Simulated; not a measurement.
Input structure:

```xyz
4
Lattice="6.5337 0.0000 0.0000 0.0000 3.8407 0.0000 -2.2034 0.0000 3.1182" Properties=species:S:1:pos:R:3 pbc="T T T"
Y     6.4041    0.0000    0.0798
N     3.3773    1.9203    2.2588
Y     3.1373    1.9203    0.0798
N     0.1105    0.0000    2.2588
```

Question: Before looking at a picture, describe the arrangement of atoms.

Answer: The formula is YN. The symmetry is that of Cm (No. 8), on a base-centred monoclinic lattice. Cell content 2 Y, 2 N; Z = 2. Each Y atom is coordinated by four N in a distorted tetrahedral arrangement at 2.19 to 2.62 Å. N is coordinated by four Y in a distorted tetrahedral arrangement at 2.19 to 2.62 Å. The bonds build a three-dimensional framework.

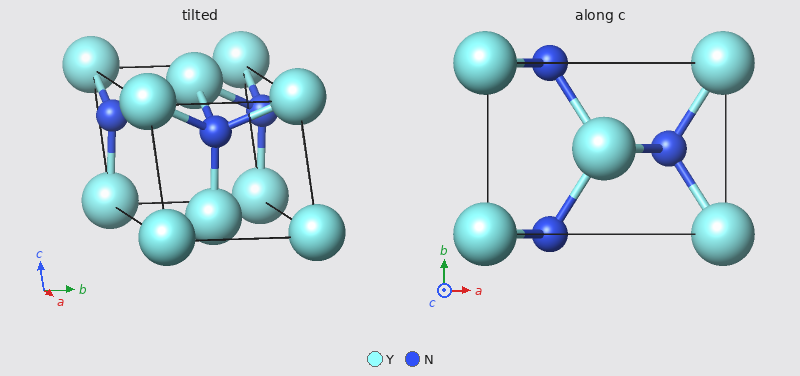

Ball-and-stick representation of a periodic structure, projected slightly off an axis and along the c axis. Atoms at the boundary of the conventional unit cell (the box) are drawn once for each face, edge or corner they touch.

Its origin is a structure listed in the Materials Project. The cell was then strained or its atoms displaced on purpose. It went into a calculation with the program.

At this level of theory the cell isn't at rest (force components up to 1.0 eV/Å), so its distances can differ from those at equilibrium, the more so the softer the solid.

Cost: the PBE single point behind this (2 atoms in its input) took 24 s of wall time on one thread (processor not recorded). The command was `dft run input.yaml --threads 1 --pin off --max-ram 1331MiB --backend cpu --events-out ev --progress --plain --runs-dir out`. The program was a development build.
